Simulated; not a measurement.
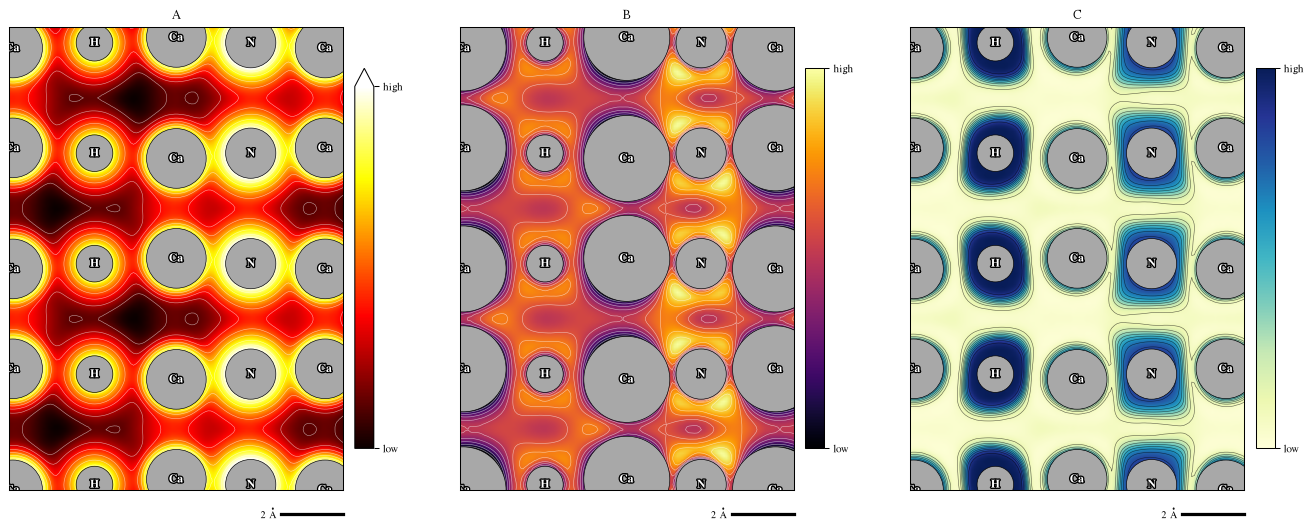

Ca$_{2}$HN: 3 fields on the (101) plane of the conventional cell, with unlabelled colour scales. Grey discs cover the atomic cores.

Space group Fd-3m; a cell that goes back to a database of computed crystals (as listed there, or changed since), not necessarily the ambient phase.

The calculation used DFT, PBE, plane-wave PAW, default files, scalar-relativistic.

Ca$_{2}$HN, 64 atoms, a = 10.09 Å, b = 10.09 Å, c = 10.09 Å, α = 90.00°, β = 90.00°, γ = 90.00°.

Question: The panels show electron localisation function, electrostatic potential energy of an electron and valence pseudo-density in some order. Assign them.

Answer: Panel A: valence pseudo-density. Panel B: electrostatic potential energy of an electron (low next to the atoms, rising into the space between them). Panel C: electron localisation function. From the grid: Ca–N (2.41 Å): the density is about 0.29 e/Å³ at the midpoint; the ELF peaks at about 0.80 in the valence shell of N, 0.7 Å from its nucleus, and is about 0.15 at the midpoint (a largely ionic contact). Ca–H (2.65 Å): ρ at the midpoint is about 0.1 e/Å³; the ELF climbs to about 1 towards the hydrogen.

The run behind this (16 atoms in its input) needed 15 s (wall time) on one thread of Arm Neoverse V1. Command: `dft run input.yaml --threads 1 --pin off --max-ram 2560MiB --backend cpu --events-out ev --progress --plain --runs-dir out`. The host was shared, so the time is rough. The program was a development build.
